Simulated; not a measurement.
Consider Ga3Pt2.

```yaml
crystal:
  lattice:
    - [4.02227, 0.00000, 0.00000]
    - [-2.01113, 3.48339, 0.00000]
    - [0.00000, 0.00000, 5.05380]
  atoms:
    - { symbol: Ga, position: [0.00000, 0.00000, 0.00000] }
    - { symbol: Ga, position: [0.33333, 0.66667, 0.64049] }
    - { symbol: Ga, position: [0.66667, 0.33333, 0.35951] }
    - { symbol: Pt, position: [0.33333, 0.66667, 0.16531] }
    - { symbol: Pt, position: [0.66667, 0.33333, 0.83469] }
```

Space group P-3m1; computed pressure about 30 GPa in this cell; computed without spin polarisation.

Computed with an electronic-structure code, DFT PBEsol, scalar-relativistic, plane waves, PAW.

**Predict the valence pseudo-density and electron localisation function between the atoms.**

Ga–Pt (2.40 Å): ρ at the midpoint is about 0.6 e/Å³, with its minimum of 0.53 e/Å³ about 1.1 Å from Ga; the ELF is about 0.40 at the midpoint.
Ga–Pt (2.65 Å): ρ at the midpoint is about 0.37 e/Å³; the ELF is about 0.30 at the midpoint: no localised pair shows between them.

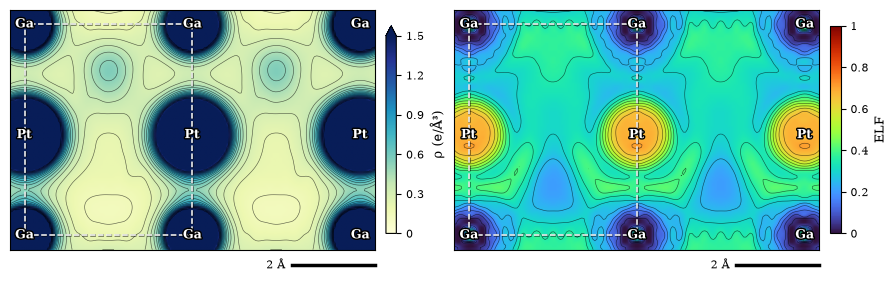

Computed valence pseudo-density and electron localisation function on the (010) plane of the conventional cell, in this order. 

The density is the valence pseudo-density of a PAW calculation; it isn't the true density close to the nuclei.

The run behind this (5 atoms in its input) took 2.1 min of wall time on one thread of Arm Neoverse V2, with a peak memory of 0.57 GiB. Launch command: `dft run input.yaml --threads 1 --pin off --max-ram 2560MiB --backend cpu --events-out ev --progress --plain --runs-dir out`. The host was shared, and the program was a development build.
